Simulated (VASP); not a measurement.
## Energy of CoO along an even scaling of the cell

System: CoO (2 atoms in the cell).
Method: Kohn-Sham DFT of a periodic cell, PBE, VASP PAW PBE potentials, recommended, spin-polarised (VASP 6.6.1).

The 7 runs differ only in the geometry, by an even scaling of the cell at fixed fractional positions. The structure derives from a Materials Project entry.

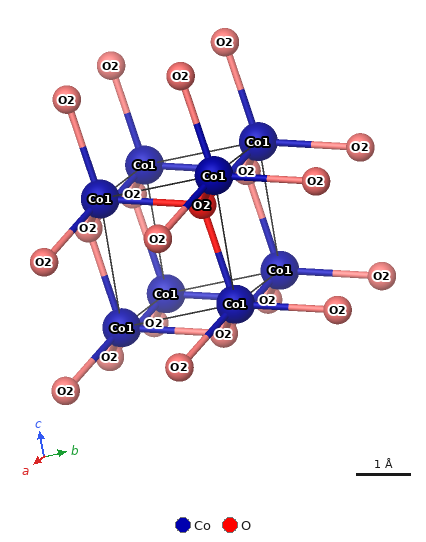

Figure 1. The structure of run 4 (ball-and-stick view of the cell of the calculation, seen slightly off an axis; neighbours outside the cell are drawn fainter; atoms are numbered from 1 in the order of the input).

## INCAR of run 4
```
SYSTEM = CoO
  PREC = Accurate
  ENCUT = 520
  EDIFF = 1E-7
  ISMEAR = -1
  SIGMA = 0.05
  LREAL = .FALSE.
  LASPH = .TRUE.
  NELM = 100
  ALGO = Normal
  ISIF = 2
  LWAVE = .FALSE.
  LCHARG = .TRUE.
  ISPIN = 2
  MAGMOM = 2 0
  LORBIT = 11
  LMAXMIX = 4
  GGA = PE
  LELF = .TRUE.
  LVHAR = .TRUE.
  NBANDS = 18
```

## KPOINTS of run 4
```
Automatic mesh
0
G
  10 10 10
  0 0 0
```

## POSCAR of run 4
```
CoO
1.0
    1.6022198417      0.9250420569      2.5664708903
   -1.6022198417      0.9250420569      2.5664708903
    0.0000000000     -1.8500841138      2.5664708903
Co O
1 1
Direct
    0.9989783200      0.9989783200      0.9989783200
    0.7510210300      0.7510210300      0.7510210300
```

Command:
```bash
cat potpaw_PBE.64/Co/POTCAR potpaw_PBE.64/O/POTCAR > POTCAR
mpirun -np 1 vasp_std > vasp.out
```

Run 5 has the same physical settings and fractional positions; its lattice vectors (Å) are:
```
   1.612831    0.931168    2.583468
  -1.612831    0.931168    2.583468
   0.000000   -1.862337    2.583468
```

## Results, with one run withheld

| run | volume per atom (Å³) | free energy per atom, from the lowest run given (meV) | pressure (GPa) |
| --- | --- | --- | --- |
| 1 | 10.727 | 14.58 | 6.90 |
| 2 | 10.955 | 6.34 | 4.43 |
| 3 | 11.183 | 1.50 | 2.08 |
| 4 | 11.411 | 0.00 | −0.33 |
| 5 | 11.640 | ? | ? |
| 6 | 11.868 | 6.72 | −4.66 |
| 7 | 12.096 | 14.59 | −6.64 |

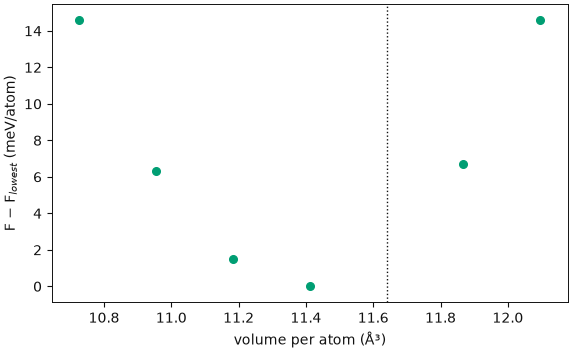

Figure 2. Free energy per atom of the runs given; the dotted line marks run 5.

Fit the runs given and predict run 5.

A cubic polynomial in V^(−2/3) (the Birch–Murnaghan form), fitted to the 6 runs given, misses them by at most 0.02 meV per atom. With x = V^(−2/3) − 0.19793 Å⁻², it reads F = 0.077203 + 234.42 x + 2.3125e+05 x² − 1.9458e+06 x³ (meV per atom). At run 5 it gives 1.80 meV per atom, and the run itself gives 1.80. The slope of the fit gives a pressure −dF/dV of −2.36 GPa there, and the run prints −2.53 GPa. The two needn't agree exactly: the fit is approximate, and the printed stress carries an error of its own. The fit has its minimum at 11.400 Å³ per atom, where V d²F/dV² gives 114 GPa. Cell shape and fractional positions are held, so this is the stiffness under even scaling; the relaxed bulk modulus wasn't computed.

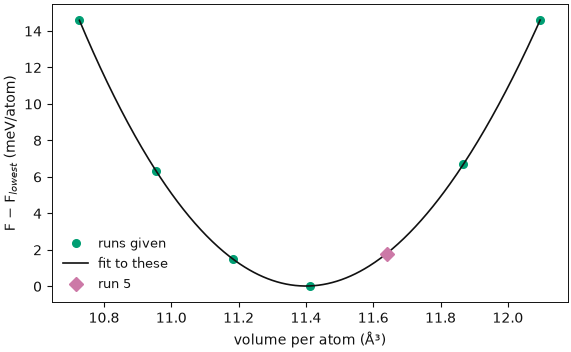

Figure 3. The fit and the withheld run.

## OSZICAR and lines of OUTCAR (run 5)
```
N       E                     dE             d eps       ncg     rms          rms(c)
DAV:   1     0.817955598282E+02    0.81796E+02   -0.65142E+03  8568   0.909E+02
DAV:   2    -0.106846852948E+02   -0.92480E+02   -0.79935E+02  8750   0.220E+02
DAV:   3    -0.160315561154E+02   -0.53469E+01   -0.51645E+01  9712   0.572E+01
DAV:   4    -0.160943785848E+02   -0.62822E-01   -0.62762E-01  9954   0.588E+00
DAV:   5    -0.160960930994E+02   -0.17145E-02   -0.17142E-02 10246   0.988E-01    0.177E+01
DAV:   6    -0.157471449484E+02    0.34895E+00   -0.26795E+01  9854   0.710E+01    0.238E+01
DAV:   7    -0.133965653497E+02    0.23506E+01   -0.14395E+01 10002   0.598E+01    0.776E+00
DAV:   8    -0.133897776639E+02    0.67877E-02   -0.54909E-01  9550   0.757E+00    0.425E+00
DAV:   9    -0.133599536972E+02    0.29824E-01   -0.22844E-01 11730   0.658E+00    0.164E+00
DAV:  10    -0.133676540171E+02   -0.77003E-02   -0.57417E-02 10838   0.293E+00    0.513E-01
DAV:  11    -0.133655807000E+02    0.20733E-02   -0.15318E-02 11332   0.153E+00    0.265E-01
DAV:  12    -0.133656474048E+02   -0.66705E-04   -0.13920E-03  9554   0.354E-01    0.889E-02
DAV:  13    -0.133656747080E+02   -0.27303E-04   -0.21767E-04  9744   0.123E-01    0.658E-02
DAV:  14    -0.133657035942E+02   -0.28886E-04   -0.61026E-05  9834   0.674E-02    0.212E-02
DAV:  15    -0.133657011152E+02    0.24790E-05   -0.85680E-06 11118   0.327E-02    0.112E-02
DAV:  16    -0.133657010269E+02    0.88313E-07   -0.17298E-06 10760   0.195E-02    0.429E-03
DAV:  17    -0.133657011228E+02   -0.95975E-07   -0.13868E-06  9278   0.153E-02    0.278E-03
DAV:  18    -0.133657010982E+02    0.24663E-07   -0.21120E-07  6880   0.684E-03
   1 F= -.13365701E+02 E0= -.13358386E+02  d E =-.146303E-01  mag=     2.8045
[... from OUTCAR:]
  free energy    TOTEN  =       -13.36570110 eV
  energy without entropy =      -13.35107077  energy(sigma->0) =      -13.35838593
 E-fermi :   5.7775     XC(G=0): -11.1116     alpha+bet :-11.4792
  free  energy   TOTEN  =       -13.3657010982 eV
  energy  without entropy=      -13.3510707681  energy(sigma->0) =      -13.35838593
```

Wall-clock times with 2 atoms in the input: PBE single point, 47 s; PBE equation of state (6 runs), 48 to 66 s each. They ran on one MPI rank of Intel Xeon Platinum 8488C (Sapphire Rapids). Each time covers all that its run computed. The hosts were shared with other jobs.
